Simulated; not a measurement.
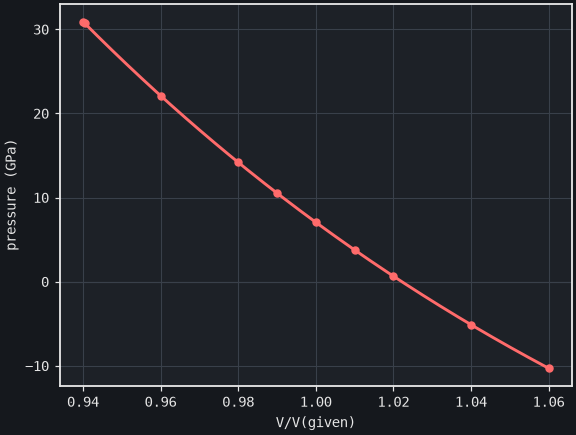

Plotted: pressure against V/V(given).

Method: periodic Kohn-Sham DFT of a crystal at fixed atoms, scaled to the stated factor times the given cell; pressure positive in compression. Level: PBE.

Question: For which of these solids was it computed?
A. Sb, I4/mmm (No. 139), 22.5 Å³/atom
B. NbN, Fm-3m (No. 225), 10.6 Å³/atom
C. Rh, Fm-3m (No. 225), 13.8 Å³/atom

Answer: B, NbN: pressure from −10.3 GPa to 30.9 GPa. The others give: Rh, pressure from −4.2 GPa to 26.5 GPa; Sb, pressure from 13.2 GPa to 27.1 GPa.

For Sb, limits of the calculation: field gradient without spin-orbit coupling on heavy atoms; no gap: field gradients move with the k mesh; no spin-orbit coupling on heavy atoms; the volumes run don't bracket the minimum of the energy, so any equilibrium value is extrapolated; the atomic fractions, and in a volume scan the shape, are frozen while scaling, which makes layered, chain and framework solids too stiff.

Time and hardware: 19 timed runs behind this needed 5 to 13 s of wall time each (median 8.2 s), on one thread of various Arm Neoverse and Intel Xeon processors. The hosts were shared, so the times are rough. The program was a development build.
